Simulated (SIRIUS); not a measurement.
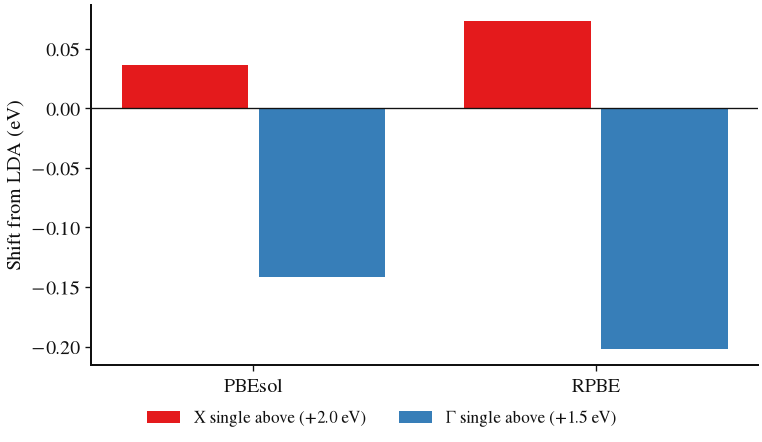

Levels near the Fermi level of rocksalt TaN, space group Fm-3m (No. 225), 2 atoms in the primitive cell (cubic a = 4.423 Å), a metal, by three methods on one cell, as shifts from LDA. Each level is counted from the Fermi level of its run and named by k point, degeneracy (spin aside) and side; the legend gives its LDA energy.

Which method departs most from LDA, and how?

Answer. RPBE: it moves X single above by +0.07 eV and Γ single above by −0.20 eV.

| method | X single above (eV) | Γ single above (eV) |
| --- | --- | --- |
| LDA | 1.98 | 1.50 |
| PBEsol | 2.01 | 1.36 |
| RPBE | 2.05 | 1.30 |

Settings. LDA: all-electron FP-LAPW, 10×10×10 k mesh, Fermi-Dirac smearing of 0.05 eV (SIRIUS 7.12.0). PBEsol: all-electron FP-LAPW, 10×10×10 k mesh, Fermi-Dirac smearing of 0.05 eV (SIRIUS). RPBE: all-electron FP-LAPW, 10×10×10 k mesh, Fermi-Dirac smearing of 0.05 eV (SIRIUS 7.12.0). No run carries moments or holds spin-orbit coupling.

Spin-orbit coupling is left out, which matters for Ta. The k mesh is thin for a metal, so its Fermi level is uncertain. The usual form of TaN is the ε phase (P-62m). The Fermi levels are those of this mesh and smearing.

Wall time of the runs with 2 atoms in the input: LDA equation of state, 1.7 min; PBEsol equation of state, 1.8 min; RPBE equation of state, 1.9 min. They ran on one thread of Arm Neoverse V1. Each time covers all that its run computed. The hosts were shared with other jobs, which can slow a run.
